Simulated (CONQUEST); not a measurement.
Single-point calculation at one volume of an equation of state of AlGaN$_{2}$

The run: single-point calculation at one volume of an equation of state of AlGaN$_{2}$ (P-4m2, 4 atoms in the cell). Method and program: Kohn-Sham DFT of a periodic cell, PBEsol, PseudoDojo NC PBEsol, no spin polarisation (CONQUEST 1.3).

The structure derives from a Materials Project entry. It belongs to a series of runs on one base structure; here: volume scaled by 0.94.

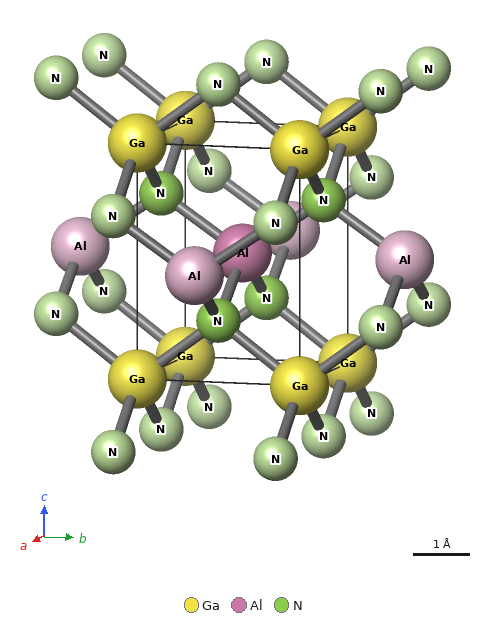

Figure 1. The input geometry (ball-and-stick view of the cell of the calculation, seen slightly off an axis; neighbours outside the cell are drawn fainter). Near neighbours in the crystal (not all of them lie inside the picture): Ga has 4 N at 1.91 Å; Al has 4 N at 1.85 Å; N has 2 Al at 1.85 Å and 2 Ga at 1.91 Å.

Results in brief

```csv
quantity,value
outcome,converged
space group (tolerance 0.01 Å),P-4m2 (115)
electrons treated,26
free energy,−2706.2198 eV
Fermi energy,−7.512 eV
gap on the k-point mesh,3.36 eV
pressure,17.07 GPa
largest force (length of the vector),0.038 eV/Å
hardware,"1 thread of Intel Xeon (Sapphire Rapids), 32 GiB of memory available, shared host"
wall time,2.8 min
peak memory,0.88 GiB
```

Notes

The cell is under a pressure of 17.1 GPa at this level, so it is not at its equilibrium volume.

Input file
```
IO.Title AlGaN2
IO.Coordinates coords.dat
IO.FractionalAtomicCoords T
IO.Iprint 2
IO.Iprint_init 1
General.NumberOfSpecies 3
General.PseudopotentialType hamann
AtomMove.TypeOfRun static
AtomMove.FullStress T
Grid.PointsAlongX 36
Grid.PointsAlongY 36
Grid.PointsAlongZ 48
DM.SolutionMethod diagon
Diag.MPMesh T
Diag.GammaCentred T
Diag.MPMeshX 9
Diag.MPMeshY 9
Diag.MPMeshZ 6
Diag.kT 0.00183747
minE.SCTolerance 1e-6
SC.MaxIters 100
IO.AtomChargeOutput T
%block ChemicalSpeciesLabel
1 69.720 Ga
2 26.980 Al
3 14.010 N
%endblock
```

Launched with:
```bash
OMP_NUM_THREADS=1 Conquest
```

The program's output
```
Simulation cell dimensions:     5.8142 a0 x     5.8142 a0 x     8.1892 a0

      Atomic coordinates (a0)
         Atom         X         Y         Z  Species
            1    0.0000    0.0000    0.0000        1
            2    2.9071    2.9071    4.0946        2
            3    2.9071    0.0000    6.0458        3
            4    0.0000    2.9071    2.1434        3

         Monkhorst-Pack mesh:   9 x   9 x   6 gamma-centred
        This calculation includes non-local pseudopotentials,
         with a maximum core radius of      8.23709393

    Job title: AlGaN2
    Job to be run: static calculation

    Ground state search:
      Support functions represented with PAO basis
      1:1 PAO to SF mapping
      Non-spin-polarised electrons
      Solving for the K matrix using diagonalisation
      Using Fermi-Dirac smearing

    Integration grid size:     36 x   36 x   48

    Integration grid spacing:  0.162 a0 x 0.162 a0 x 0.171 a0

    Number of species:  3
    --------------------------------------------------------
    |   #  mass (au)  Charge (e)  SF Rad (a0)  NSF  Label  |
    --------------------------------------------------------
    |   1     69.720      13.000        8.189   18  Ga     |
    |   2     26.980       3.000        8.530   13  Al     |
    |   3     14.010       5.000        5.801   13  N      |
    --------------------------------------------------------
          SCF tolerance:                 0.00000100
          SCF iterations:               100

    LibXC version:  6. 2. 2
    Using the GGA functional Perdew, Burke & Ernzerhof SOL
    Using the GGA functional Perdew, Burke & Ernzerhof SOL

           radial cut-off to be used is taken to be max PAO cut-off radius for this species:    7.961439

           greatest ang. mom. for making density from PAOs:  2

           radial cut-off to be used is taken to be max PAO cut-off radius for this species:    8.237094

           greatest ang. mom. for making density from PAOs:  2

           radial cut-off to be used is taken to be max PAO cut-off radius for this species:    5.483972

           greatest ang. mom. for making density from PAOs:  2
    Minimum blocs/proc is      972. Maximum blocs/proc is      972
    set_atom_dens: In set_atomic_density, electrons :      26.000000000000
 matrix_size & matrix_size_padH =           57          57

    Screened ion int: energy:     -76.825743133172 Ha

    new_SC_potl: Starting.  Tolerance:  0.10000E-05

    PulayMixSC: Starting Pulay mixing, A_up =  0.500 A_dn =  0.500
    PulayMixSC: Spin non-polarised calculation.
          Harris-Foulkes Energy            :       -99.604394948427256 Ha
          (TS=0 as O(N) or entropic contribution is negligible)
          DFT Total Energy                 :       -99.204313840898308 Ha
          Total number of electrons        :        25.999999999999545
    PulayMixSC: Pulay iteration     1 residual:              0.11135E-01
          Harris-Foulkes Energy            :       -99.471241608335276 Ha
          (TS=0 as O(N) or entropic contribution is negligible)
          DFT Total Energy                 :       -99.419858186996720 Ha
          Total number of electrons        :        26.000010784033709
    PulayMixSC: Pulay iteration     2 residual:              0.53170E-02
          Harris-Foulkes Energy            :       -99.452209035884138 Ha
          GroundState Energy (E-(1/2)TS)   :       -99.452209042057078 Ha
          Free Energy (E-TS)               :       -99.452209048230017 Ha
          DFT Total Energy                 :       -99.451627696761179 Ha
          Total number of electrons        :        26.000013154595763
    PulayMixSC: Pulay iteration     3 residual:              0.13801E-02
          Harris-Foulkes Energy            :       -99.451751664160668 Ha
          (TS=0 as O(N) or entropic contribution is negligible)
          DFT Total Energy                 :       -99.451735199188647 Ha
          Total number of electrons        :        26.000018400102306
    PulayMixSC: Pulay iteration     4 residual:              0.74336E-04
          Harris-Foulkes Energy            :       -99.451743157887734 Ha
          (TS=0 as O(N) or entropic contribution is negligible)
          DFT Total Energy                 :       -99.451741982345794 Ha
          Total number of electrons        :        26.000018620051716
    PulayMixSC: Pulay iteration     5 residual:              0.23645E-04
          Harris-Foulkes Energy            :       -99.451742629632975 Ha
          (TS=0 as O(N) or entropic contribution is negligible)
          DFT Total Energy                 :       -99.451742613969415 Ha
          Total number of electrons        :        26.000018835903123
    PulayMixSC: Pulay iteration     6 residual:              0.68765E-05
          Harris-Foulkes Energy            :       -99.451742620633595 Ha
          (TS=0 as O(N) or entropic contribution is negligible)
          DFT Total Energy                 :       -99.451742620065104 Ha
          Total number of electrons        :        26.000018980368431
    PulayMixSC: Pulay iteration     7 residual:              0.11432E-05
          Harris-Foulkes Energy            :       -99.451742620376109 Ha
          (TS=0 as O(N) or entropic contribution is negligible)
          DFT Total Energy                 :       -99.451742620362936 Ha
          Total number of electrons        :        26.000019012689723
    PulayMixSC: Pulay iteration     8 residual:              0.19733E-06
    PulayMixSC: Reached SCF tolerance of  0.19733E-06 after      8 iterations
      | Number of electrons      =        26.000019
      |* band energy as 2Tr[K.H] =       -15.885207468552297 Ha
      |  screened ion-ion energy =       -76.825743133171983 Ha
      |  Ha correction           =        -0.238211534608748 Ha
      |  XC correction           =        -6.502581701157280 Ha
      |* Harris-Foulkes energy   =       -99.451742620376109 Ha
      |* DFT total energy        =       -99.451742620362936 Ha
      |  estimated accuracy      =        -0.000000000013173 Ha

    force: Forces on atoms (Ha/a0)
    force:  Atom   X              Y              Z
    force:     1   0.0000000000   0.0000000000  -0.0000000000
    force:     2  -0.0000000000   0.0000000000   0.0000000000
    force:     3   0.0000000000  -0.0000000000   0.0007363918
    force:     4  -0.0000000000   0.0000000000  -0.0007363918

    force: Maximum force :        0.00073639(Ha/a0) on atom         3 in z direction
    force: Force Residual:        0.00052071 Ha/a0
    force: Total stress:        -16.90507829     0.00000000     0.00000000 GPa
                             0.00000000   -16.90507829     0.00000000
                             0.00000000     0.00000000   -17.40063719
    force: Average pressure:     17.07026459 GPa

    force: Finished force
    get_E_and_F: Change in energy during last step of electronic optimisation:  0.25749E-09

    BIBLIOGRAPHY: Please consider citing the following references in the conquest.bib file

    CONQUEST:         Bowler2002pt, Miyazaki2004, Nakata2020
    Basis:            Bowler2019
    DM:               Bowler:2006xr
    Pseudopotentials: Hamann2013, Bowler2019
    XC references from LibXC:
```

File coords.dat
```
    5.8142328562     0.0000000000     0.0000000000
    0.0000000000     5.8142328562     0.0000000000
    0.0000000000     0.0000000000     8.1891852179
4
  0.0000000000   0.0000000000   0.0000000000 1 T T T
  0.5000000000   0.5000000000   0.5000000000 2 T T T
  0.5000000000   0.0000000000   0.7382648100 3 T T T
  0.0000000000   0.5000000000   0.2617351900 3 T T T
```
